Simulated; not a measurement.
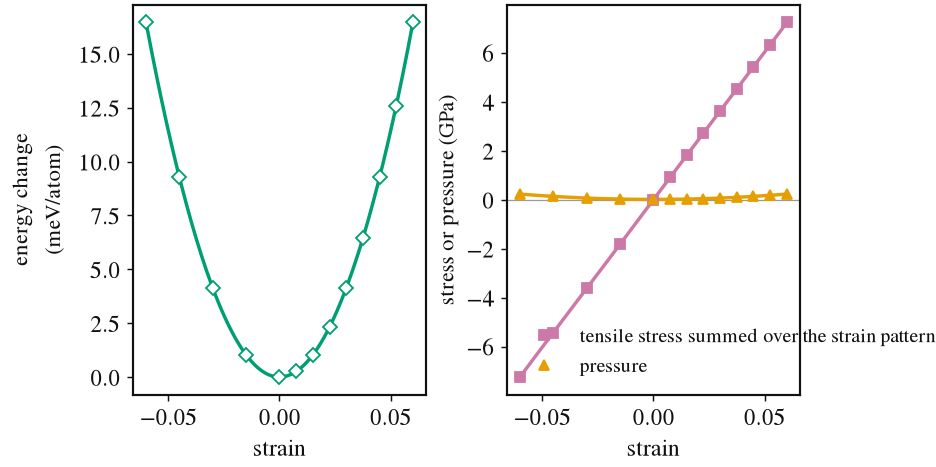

The plot gives the computed energy change, tensile stress summed over the strain pattern and pressure against strain for ZrN, space group Fm-3m (No. 225).

Cell as given: a = 3.249 Å, b = 3.249 Å, c = 3.249 Å, α = 60.00°, β = 60.00°, γ = 60.00°; 2 atoms.

Computed with an electronic-structure code: homogeneous strain of a crystal along one Voigt pattern with engineering shear, fractional coordinates fixed, by plane-wave density functional theory with PAW datasets, free energies less that of the undisturbed cell, pressure positive in compression; scalar-relativistic. Level: PBE, no spin polarisation.

- wave cutoff: 420 eV
- k mesh: 22×22×22
- occupations: Gaussian
- smearing width: 0.15 eV
- k shift: (0, 0, 0) (mesh steps)
- start: relaxed
- strain pattern: (0, 0, 0, 0, 0, 1) (xx yy zz yz xz xy with engineering shear)

The points at strain −0.045, −0.015, 0.03 and 0.06 follow from computed ones by symmetry.

The numbers behind the figure:

| strain | energy change (meV/atom) | tensile stress summed over the strain pattern (GPa) | pressure (GPa) |
| --- | --- | --- | --- |
| −0.0600 | 16.46 | −7.2 | 0.232 |
| −0.0450 | 9.27 | −5.4 | 0.137 |
| −0.0300 | 4.13 | −3.6 | 0.068 |
| −0.0150 | 1.03 | −1.8 | 0.027 |
| 0.0000 | 0.00 | 0.0 | 0.014 |
| 0.0075 | 0.26 | 0.9 | 0.017 |
| 0.0150 | 1.03 | 1.8 | 0.027 |
| 0.0225 | 2.32 | 2.7 | 0.044 |
| 0.0300 | 4.13 | 3.6 | 0.068 |
| 0.0375 | 6.44 | 4.5 | 0.099 |
| 0.0450 | 9.27 | 5.4 | 0.137 |
| 0.0525 | 12.60 | 6.3 | 0.181 |
| 0.0600 | 16.46 | 7.2 | 0.232 |

Limits of the calculation: no spin polarisation, a magnetic state may lie lower.

Time and hardware: 9 of the runs behind this (PBE single point; inputs of 2 atoms) needed 3.7 to 25 s of wall time each (median 19 s), on 1 to 2 threads of AMD EPYC 7R13 (Zen 3) or Intel Xeon at 2.7 GHz. Launch command of the longest: `dft run input.yaml --threads 1 --pin off --max-ram 2560MiB --backend cpu --events-out ev --progress --plain --runs-dir out`. The hosts were shared, and the program was a development build.
